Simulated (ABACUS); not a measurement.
**A series of single points on InP**

System: InP (F-43m, 2 atoms in the cell).
Method: Kohn-Sham DFT of a periodic cell, revPBE, PseudoDojo NC SR 0.4.1 PBE standard, no spin polarisation (ABACUS 3.10.1).

The 7 runs differ only in the geometry, by an even scaling of the cell at fixed fractional positions. The structure derives from an entry of the Crystallography Open Database.

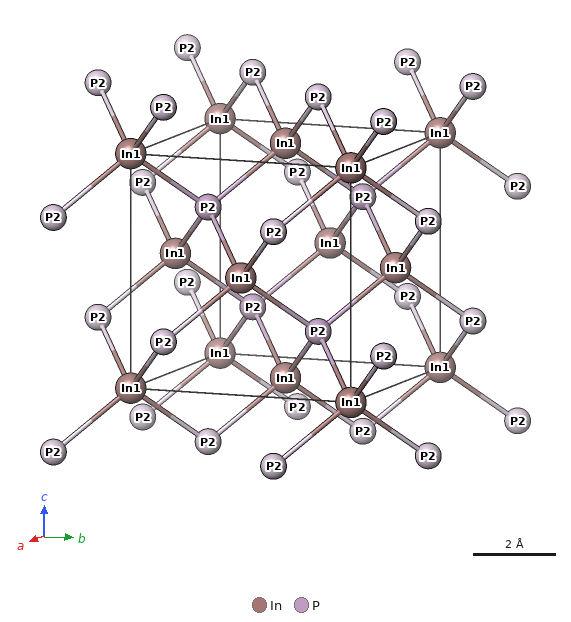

Figure 1. The structure of run 4 (ball-and-stick view of the cell 4 times as large as that of the calculation, set on its symmetry axes, seen slightly off an axis; neighbours outside the cell are drawn fainter; atoms are numbered from 1 in the order of the input).

**Input file of run 4**
```
INPUT_PARAMETERS
suffix              InP
calculation         scf
basis_type          pw
pseudo_dir          ./
symmetry            1
dft_functional      revpbe
ecutwfc             71
pseudo_rcut         10
nspin               1
nbands              13
ks_solver           dav
smearing_method     fd
smearing_sigma      0.00367493
scf_thr             1e-08
scf_nmax            100
mixing_type         broyden
mixing_beta         0.7
cal_force           1
cal_stress          1
kpar                4
```

**File STRU of run 4**
```
ATOMIC_SPECIES
In 114.8180 In.upf
P 30.9738 P.upf

LATTICE_CONSTANT
7.8316918400

LATTICE_VECTORS
0.0000000000 0.7071067812 0.7071067812
0.7071067812 0.0000000000 0.7071067812
0.7071067812 0.7071067812 0.0000000000

ATOMIC_POSITIONS
Cartesian

In
0.0
1
0.0000000000 0.0000000000 0.0000000000 1 1 1

P
0.0
1
1.0606601718 1.0606601718 1.0606601718 1 1 1
```

**File KPT of run 4**
```
K_POINTS
0
Gamma
6 6 6 0 0 0
```

Command:
```bash
OMP_NUM_THREADS=1 mpirun -np 4 abacus > log
```

Lattice vectors (Å) and fractional positions of run 4:
```
   0.000000    2.930500    2.930500
   2.930500    0.000000    2.930500
   2.930500    2.930500    0.000000
In  0.000000  0.000000  0.000000
P   0.750000  0.750000  0.750000
```

Run 6 differs from it as follows:
```diff
-7.8316918400
+7.9347522355
```

**Results, with one run withheld**

```tsv
run	volume per atom (Å³)	free energy per atom, from the lowest run given (meV)	pressure (GPa)	gap on the mesh (eV)
1	23.657	90.84	10.00	1.14
2	24.160	62.62	7.99	1.02
3	24.663	40.38	6.19	0.91
4	25.167	23.51	4.57	0.80
5	25.670	11.47	3.11	0.69
6	26.173	?	?	?
7	26.677	0.00	0.62	0.48
```

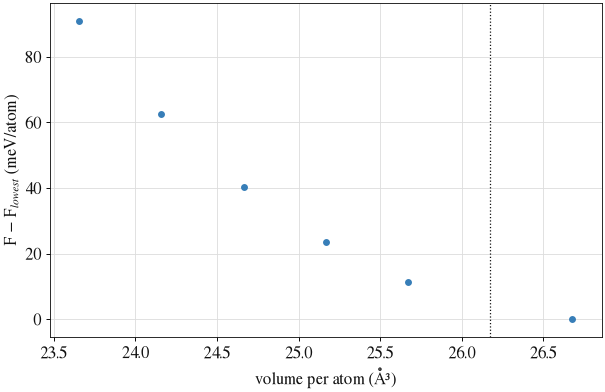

Figure 2. Free energy per atom of the runs given; the dotted line marks run 6.

Estimate the energy of run 6 from the others.

A cubic polynomial in V^(−2/3) (the Birch–Murnaghan form), fitted to the 6 runs given, misses them by at most 0.01 meV per atom. With x = V^(−2/3) − 0.11707 Å⁻², it reads F = 29.656 + 10383 x + 9.0674e+05 x² + 2.5249e+06 x³ (meV per atom). At run 6 it gives 3.79 meV per atom, and the run itself gives 3.78. The slope of the fit gives a pressure −dF/dV of 1.81 GPa there, and the run prints 1.80 GPa. The fit has no minimum inside this range. The gap on the mesh goes, without turning, from 1.14 eV in run 1 to 0.48 eV in run 7; run 6 has 0.59 eV. These are gaps of this functional on this mesh, which can miss the band edges; they aren't the measured gap.

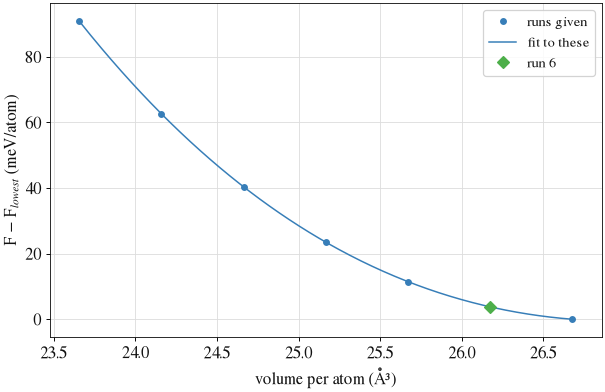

Figure 3. The fit and the withheld run.

**Some lines of the output (run 6)**
```
[...]
                          Volume (Bohr^3) = 353.252
                             Volume (A^3) = 52.3465
 E_Fermi        0.4710514306         6.4089835067
 E_Fermi        0.5180287133         7.0481422279
 E_Fermi        0.5120673981         6.9670343746
 E_Fermi        0.5157887239         7.0176656094
 E_Fermi        0.5163057347         7.0246999026
 E_Fermi        0.5166267176         7.0290670983
 E_KS(sigma->0) -146.8618465964      -1998.1579325131
 E_Fermi        0.5167252275         7.0304073947
 final etot is -1998.1579484 eV
 EFERMI = 7.0304073947 eV
 TOTAL-PRESSURE: 18.010250 KBAR
 !FINAL_ETOT_IS -1998.1579484231106107 eV
```

Run times: 7 timed runs behind this (revPBE equation of state; inputs of 2 atoms) needed 6 to 6.5 s of wall time each (median 6.1 s), on 4 MPI ranks of Intel Xeon Platinum 8259CL (Skylake/Cascade Lake). The hosts were shared with other jobs, which can slow a run.
